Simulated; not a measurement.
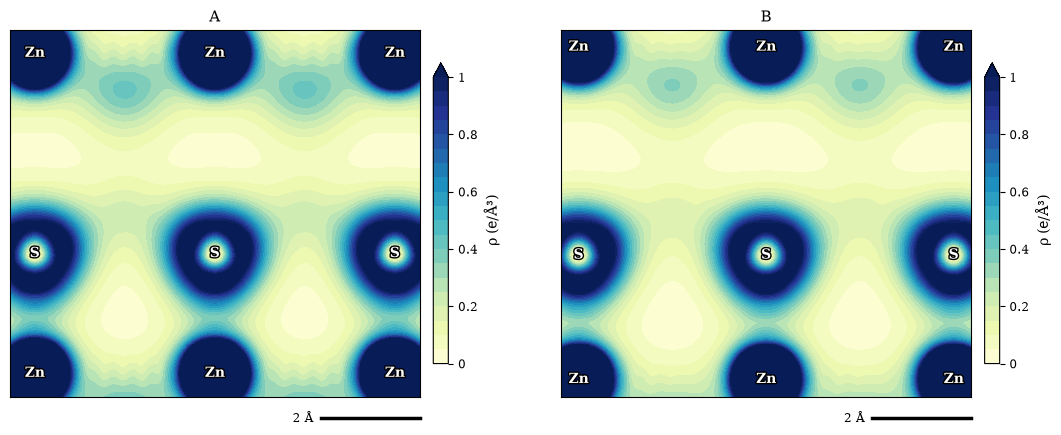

ZnS. The valence pseudo-density of two cells that differ in size, on the (100) plane of each (indices in the axes of the calculation cell), at one length scale and on one colour scale; one has 18.8 and the other 21.2 Å³ an atom.

Space group P6₃mc.

The calculation used DFT r2SCAN, scalar-relativistic, plane waves, PAW.

The density is the valence pseudo-density of a PAW calculation; it isn't the true density close to the nuclei.

The larger cell:

```
Zn S
1.0
     3.80672    0.00000    0.00000
    -1.90336    3.29672    0.00000
     0.00000    0.00000    6.74539
Zn S
2 2
Direct
  0.33333 0.66667 0.00539
  0.66667 0.33333 0.50539
  0.33333 0.66667 0.37961
  0.66667 0.33333 0.87961
```

The smaller cell: a = 3.654 Å, b = 3.654 Å, c = 6.496 Å, α = 90.00°, β = 90.00°, γ = 120.00°.

Q: Which panel shows the smaller cell, and what does the compression change?

A: Panel A is the smaller cell, by 11 % in volume. From the larger cell to the smaller, one Zn–S contact goes from 2.52 to 2.43 Å, and the density at its midpoint from 0.37 to 0.42 e/Å³; the pressure goes from −4.6 to 4.4 GPa; the Kohn–Sham gap goes from 2.2 eV to 2.6 eV.

Of two timed runs behind this (r2SCAN single point; inputs of 4 atoms), the shorter needed 5.3 s of wall time and the longer 6.5 s, on 2 threads of Arm Neoverse V2. Launch command: `dft run input.yaml --threads 2 --pin off --max-ram 5120MiB --backend cpu --events-out ev --progress --plain --runs-dir out`. The hosts were shared with other jobs. The program was a development build.
